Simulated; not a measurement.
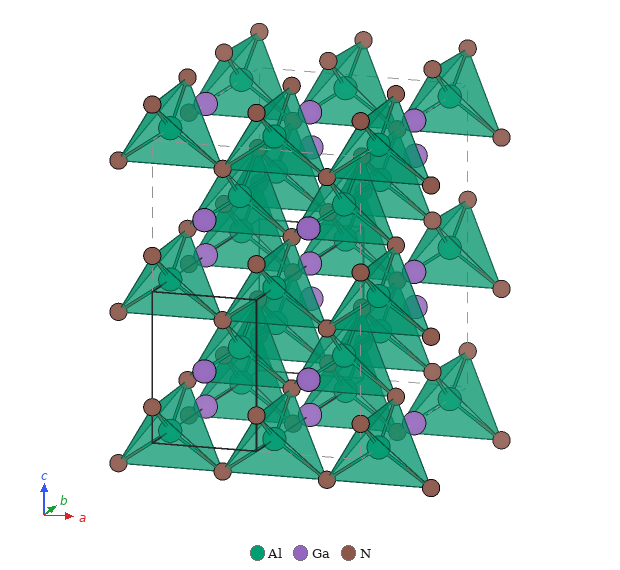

Polyhedra are drawn about Al (bonds: Al–N below 2.1 Å); other atoms are plain spheres.

Al₂GaN₃ (space group Imm2, No. 44). Coordinates: coordinates from a relaxation with DFT PBE, scalar-relativistic, plane waves, PAW.

Sharing among the drawn polyhedra:

```csv
site,polyhedron,corner-sharing neighbours,edge-sharing,face-sharing,bond (Å)
Al,AlN4 tetrahedron,7,0,0,1.90–1.91
```

They form a three-dimensional framework of corner-sharing tetrahedra.

Cost: the PBE cell relaxation behind this needed 61 s of wall time on one thread of Intel Xeon 6975P-C (Granite Rapids). Shared host; development build.
